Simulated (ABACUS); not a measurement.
Electronic-structure run of GaP (part 1 of 2)

GaP (2 atoms in the cell), computed with Kohn-Sham DFT of a periodic cell, r2SCAN, SG15 ONCV 1.2 PBE, no spin polarisation (ABACUS 3.10.1).

The structure derives from an entry of the Crystallography Open Database.

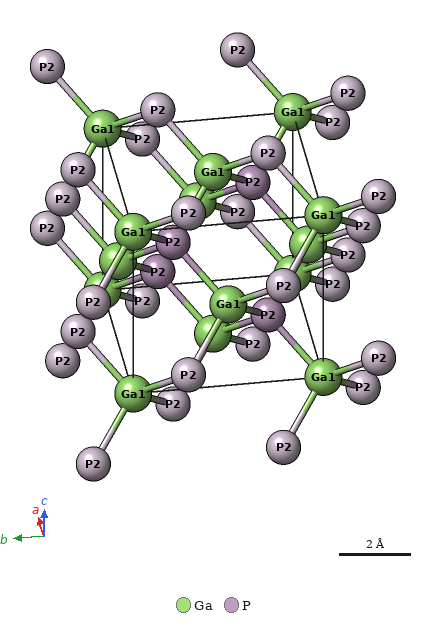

The structure as given in the input (ball-and-stick view of the cell 4 times as large as that of the calculation, set on its symmetry axes, seen at an oblique angle; neighbours outside the cell are drawn fainter; atoms are numbered from 1 in the order of the input). Near neighbours in the crystal (not all of them lie inside the picture): Ga has 4 P at 2.36 Å; P has 4 Ga at 2.36 Å.

Input:
```python
"""ABACUS run from a structure file: ASE reads it, the script writes STRU, KPT and INPUT."""
import re
import subprocess
from ase.io import read
from ase.units import Bohr

atoms = read("POSCAR")
atoms = atoms[(-atoms.numbers).argsort(kind="stable")]  # ABACUS lists atoms element by element
pseudo = {'Ga': 'Ga_ONCV_PBE-1.2.upf', 'P': 'P_ONCV_PBE-1.2.upf'}
orbital = {}
magmoms = None
kmesh = [5, 5, 5]
params = {
    'suffix': 'GaP',
    'calculation': 'scf',
    'basis_type': 'pw',
    'pseudo_dir': './',
    'symmetry': 1,
    'dft_functional': 'MGGA_X_R2SCAN+MGGA_C_R2SCAN',
    'ecutwfc': 94,
    'pseudo_rcut': 7,
    'nspin': 1,
    'nbands': 19,
    'ks_solver': 'dav',
    'smearing_method': 'fd',
    'smearing_sigma': 0.00367493,
    'scf_thr': 1e-08,
    'scf_nmax': 100,
    'mixing_type': 'broyden',
    'mixing_beta': 0.7,
    'cal_force': 1,
    'cal_stress': 1,
    'mixing_tau': 1,
    'out_chg': 1,
    'out_pot': 2,
    'out_elf': 1,
}

symbols = atoms.get_chemical_symbols()
elements = list(dict.fromkeys(symbols))
lines = ["ATOMIC_SPECIES"] + [f"{e} {atoms.get_masses()[symbols.index(e)]:.4f} {pseudo[e]}" for e in elements]
if orbital:
    lines += ["", "NUMERICAL_ORBITAL"] + [orbital[e] for e in elements]
lines += ["", "LATTICE_CONSTANT", f"{1 / Bohr:.10f}", "", "LATTICE_VECTORS"]
lines += [" ".join(f"{x:.10f}" for x in v) for v in atoms.cell]
lines += ["", "ATOMIC_POSITIONS", "Direct"]
for e in elements:
    lines += ["", e, "0.0", str(symbols.count(e))]
    for i, p in enumerate(atoms.get_scaled_positions(wrap=False)):
        if symbols[i] == e:
            mag = "" if magmoms is None else " mag " + " ".join(str(x) for x in (magmoms[i] if isinstance(magmoms[i], list) else [magmoms[i]]))
            lines.append(" ".join(f"{x:.10f}" for x in p) + " 1 1 1" + mag)
open("STRU", "w").write("\n".join(lines) + "\n")
open("KPT", "w").write("K_POINTS\n0\nGamma\n%d %d %d 0 0 0\n" % tuple(kmesh))
open("INPUT", "w").write("INPUT_PARAMETERS\n" + "".join(f"{k:<20s}{v}\n" for k, v in params.items()))

done = subprocess.run(['mpirun', '-np', '4', 'abacus'])
if done.returncode:
    raise SystemExit(done.returncode)
log = open("OUT.GaP/running_scf.log").read()
print("final energy (eV):", re.findall(r"FINAL_ETOT_IS (\S+)", log))
```

File POSCAR:
```
GaP
1.0
    0.0000000000      2.7252500000      2.7252500000
    2.7252500000      0.0000000000      2.7252500000
    2.7252500000      2.7252500000      0.0000000000
Ga P
1 1
Direct
    0.0000000000      0.0000000000      0.0000000000
    0.7500000000      0.7500000000      0.7500000000
```

File INPUT:
```
INPUT_PARAMETERS
suffix              GaP
calculation         scf
basis_type          pw
pseudo_dir          ./
symmetry            1
dft_functional      MGGA_X_R2SCAN+MGGA_C_R2SCAN
ecutwfc             94
pseudo_rcut         7
nspin               1
nbands              19
ks_solver           dav
smearing_method     fd
smearing_sigma      0.00367493
scf_thr             1e-08
scf_nmax            100
mixing_type         broyden
mixing_beta         0.7
cal_force           1
cal_stress          1
mixing_tau          1
out_chg             1
out_pot             2
out_elf             1
```

File STRU:
```
ATOMIC_SPECIES
Ga 69.7230 Ga_ONCV_PBE-1.2.upf
P 30.9738 P_ONCV_PBE-1.2.upf

LATTICE_CONSTANT
1.8897261258

LATTICE_VECTORS
0.0000000000 2.7252500000 2.7252500000
2.7252500000 0.0000000000 2.7252500000
2.7252500000 2.7252500000 0.0000000000

ATOMIC_POSITIONS
Direct

Ga
0.0
1
0.0000000000 0.0000000000 -0.0000000000 1 1 1

P
0.0
1
0.7500000000 0.7500000000 0.7500000000 1 1 1
```

File KPT:
```
K_POINTS
0
Gamma
5 5 5 0 0 0
```

Command:
```bash
OMP_NUM_THREADS=1 python run_abacus.py > log
```

The program's output:
```
ABACUS v3.10.1

               Atomic-orbital Based Ab-initio Computation at UStc

 ------------------------------------------------------------------------------------

 READING GENERAL INFORMATION
                           global_out_dir = OUT.GaP/
                           global_in_card = INPUT
                               pseudo_dir = ./
                              orbital_dir =
                                    DSIZE = 4
                                    GSIZE = 1

 READING UNITCELL INFORMATION
                                    ntype = 2
                  lattice constant (Bohr) = 1.88973
              lattice constant (Angstrom) = 1

 READING ATOM TYPE 1
                               atom label = Ga
                      L=0, number of zeta = 1
                      L=1, number of zeta = 1
                      L=2, number of zeta = 1
             number of atom for this type = 1

 READING ATOM TYPE 2
                               atom label = P
                      L=0, number of zeta = 1
                      L=1, number of zeta = 1
                      L=2, number of zeta = 1
             number of atom for this type = 1

                        TOTAL ATOM NUMBER = 2
DIRECT COORDINATES
    atom                   x                   y                   z     mag                  vx                  vy                  vz
taud_Ga1            0.0000000000        0.0000000000        0.0000000000  0.0000        0.0000000000        0.0000000000        0.0000000000
taud_P1            0.7500000000        0.7500000000        0.7500000000  0.0000        0.0000000000        0.0000000000        0.0000000000

                          Volume (Bohr^3) = 273.178
                             Volume (A^3) = 40.4807

 Lattice vectors: (Cartesian coordinate: in unit of a_0)
                   +0            +2.72525            +2.72525
             +2.72525                  +0            +2.72525
             +2.72525            +2.72525                  +0
 Reciprocal vectors: (Cartesian coordinate: in unit of 2 pi/a_0)
            -0.183469           +0.183469           +0.183469
            +0.183469           -0.183469           +0.183469
            +0.183469           +0.183469           -0.183469
 The esolver type has been set to : ksdft_pw

                PAO radial cut off (Bohr) = 7

 Read in pseudopotential file is Ga_ONCV_PBE-1.2.upf
                     pseudopotential type = NC
          exchange-correlation functional = PBE
                 nonlocal core correction = 0
                        valence electrons = 13
                                     lmax = 2
                           number of zeta = 0
                     number of projectors = 6
                           L of projector = 0
                           L of projector = 0
                           L of projector = 1
                           L of projector = 1
                           L of projector = 2
                           L of projector = 2
 XC functional updated to : MGGA_X_R2SCAN+MGGA_C_R2SCAN
          exchange-correlation functional = MGGA_X_R2SCAN+MGGA_C_R2SCAN
                PAO radial cut off (Bohr) = 7

 Read in pseudopotential file is P_ONCV_PBE-1.2.upf
                     pseudopotential type = NC
          exchange-correlation functional = PBE
                 nonlocal core correction = 0
                        valence electrons = 5
                                     lmax = 1
                           number of zeta = 0
                     number of projectors = 4
                           L of projector = 0
                           L of projector = 0
                           L of projector = 1
                           L of projector = 1
 XC functional updated to : MGGA_X_R2SCAN+MGGA_C_R2SCAN
          exchange-correlation functional = MGGA_X_R2SCAN+MGGA_C_R2SCAN
     initial pseudo atomic orbital number = 0

 SETUP THE ELECTRONS NUMBER
            electron number of element Ga = 13
      total electron number of element Ga = 13
             electron number of element P = 5
       total electron number of element P = 5
            AUTOSET number of electrons:  = 18
                           occupied bands = 9
                                   NBANDS = 19
                                   NLOCAL = 18

%%%%%%%%%%%%%%%%%%%%%%%%%%%%%%%%%%%%%%%%%%%%%%%%%%%%%%%%%%%%%%%%%%%%%%%%%%%%%%%%%%%%%%%%%%%%%%%%%%%%%%%%%%
 Warning: the number of valence electrons in pseudopotential > 3 for Ga: [Ar] 3d10 4s2 4p1
 Pseudopotentials with additional electrons can yield (more) accurate outcomes, but may be less efficient.
 If you're confident that your chosen pseudopotential is appropriate, you can safely ignore this warning.
%%%%%%%%%%%%%%%%%%%%%%%%%%%%%%%%%%%%%%%%%%%%%%%%%%%%%%%%%%%%%%%%%%%%%%%%%%%%%%%%%%%%%%%%%%%%%%%%%%%%%%%%%%

 SETUP THE PLANE WAVE BASIS
 energy cutoff for charge/potential (unit:Ry) = 376
            fft grid for charge/potential = [ 45, 45, 45 ]
                        fft grid division = [ 1, 1, 1 ]
        big fft grid for charge/potential = [ 45, 45, 45 ]
                                     nbxx = 24300
                                     nrxx = 24300

 SETUP PLANE WAVES FOR CHARGE/POTENTIAL
                    number of plane waves = 33487
                         number of sticks = 1369

 PARALLEL PW FOR CHARGE/POTENTIAL
     PROC   COLUMNS(POT)             PW
        1            342           8371
        2            342           8371
        3            342           8371
        4            343           8374
 --------------- sum -------------------
        4           1369          33487
                            number of |g| = 337
                                  max |g| = 33.7957
                                  min |g| = 0

----------- Double Check Mixing Parameters Begin ------------
mixing_type: broyden
mixing_beta: 0.7
mixing_gg0: 1
mixing_gg0_min: 0.1
mixing_ndim: 8
----------- Double Check Mixing Parameters End ------------

 LATTICE VECTORS: (CARTESIAN COORDINATE: IN UNIT OF A0)
                   +0            +2.72525            +2.72525
             +2.72525                  +0            +2.72525
             +2.72525            +2.72525                  +0
                       right hand lattice = 1
                                   NORM_A = 3.85409
                                   NORM_B = 3.85409
                                   NORM_C = 3.85409
                           ALPHA (DEGREE) = 60
                           BETA  (DEGREE) = 60
                           GAMMA (DEGREE) = 60

 The lattice vectors have been changed (STRU_SIMPLE.cif)

(for optimal symmetric configuration:)
                             BRAVAIS TYPE = 3
                     BRAVAIS LATTICE NAME = 03. Cubic F (face-centered)
                                    ibrav = 3
                                    IBRAV = 3
                                  BRAVAIS = FACE CENTERED CUBIC
                       LATTICE CONSTANT A = 5.4505
Original cell was already a primitive cell.
                        ROTATION MATRICES = 48
              PURE POINT GROUP OPERATIONS = 24
                   SPACE GROUP OPERATIONS = 24
                                       C2 = 3
                                       C3 = 8
                                       C4 = 0
                                       C6 = 0
                                       S1 = 6
                                       S3 = 0
                                       S4 = 6
                                       S6 = 0
                              POINT GROUP = T_d
                                       C2 = 3
                                       C3 = 8
                                       C4 = 0
                                       C6 = 0
                                       S1 = 6
                                       S3 = 0
                                       S4 = 6
                                       S6 = 0
               POINT GROUP IN SPACE GROUP = T_d

 SETUP K-POINTS
                                    nspin = 1
                   Input type of k points = Monkhorst-Pack(Gamma)
                                   nkstot = 125
                       right hand lattice = 1
(for reciprocal lattice: )
                             BRAVAIS TYPE = 2
                     BRAVAIS LATTICE NAME = 02. Cubic I (body-centered)
                                    ibrav = 2
                       right hand lattice = 1
(for k-lattice: )
                             BRAVAIS TYPE = 2
                     BRAVAIS LATTICE NAME = 02. Cubic I (body-centered)
                                    ibrav = 2
                       right hand lattice = 1
                        ROTATION MATRICES = 48
                               nkstot_ibz = 10
K-POINTS REDUCTION ACCORDING TO SYMMETRY
     IBZ    DIRECT_X    DIRECT_Y    DIRECT_Z  WEIGHT  ibz2bz
       1  0.00000000  0.00000000  0.00000000  0.0080       0
       2  0.20000000  0.20000000  0.20000000  0.0640       1
       3  0.40000000  0.40000000  0.40000000  0.0640       2
       4  0.20000000  0.20000000  0.00000000  0.0480       6
       5  0.40000000  0.40000000  0.20000000  0.1920       7
       6 -0.40000000  0.40000000  0.40000000  0.1920       8
       7  0.40000000  0.20000000  0.20000000  0.0960       9
       8  0.40000000  0.40000000  0.00000000  0.0480      12
       9 -0.20000000  0.40000000  0.40000000  0.0960      13
      10 -0.40000000  0.40000000  0.20000000  0.1920      38

                               nkstot now = 10
[... K-POINTS DIRECT COORDINATES: 10 rows ...]

           k-point number in this process = 10
       minimum distributed K point number = 10
[... stars of the k points ...]

[... K-POINTS CARTESIAN COORDINATES: 10 rows ...]

[... K-POINTS DIRECT COORDINATES: 10 rows ...]

 SETUP PLANE WAVES FOR WAVE FUNCTIONS
     energy cutoff for wavefunc (unit:Ry) = 94
              fft grid for wave functions = [ 45, 45, 45 ]
                    number of plane waves = 5329
                         number of sticks = 409

 PARALLEL PW FOR WAVE FUNCTIONS
     PROC   COLUMNS(POT)             PW
        1            102           1332
        2            102           1332
        3            102           1332
        4            103           1333
 --------------- sum -------------------
        4            409           5329

 SETUP NONLOCAL PSEUDOPOTENTIALS IN PLANE WAVE BASIS
 Ga non-local projectors:
 projector 1 L=0
 projector 2 L=0
 projector 3 L=1
 projector 4 L=1
 projector 5 L=2
 projector 6 L=2
 P non-local projectors:
 projector 1 L=0
 projector 2 L=0
 projector 3 L=1
 projector 4 L=1
      TOTAL NUMBER OF NONLOCAL PROJECTORS = 26

 Init Non-Local PseudoPotential table :
 Init Non-Local-Pseudopotential done.

                                     npwx = 1063

 -------------------------------------------
 SELF-CONSISTENT
 -------------------------------------------
                                 init_chg = atomic
```
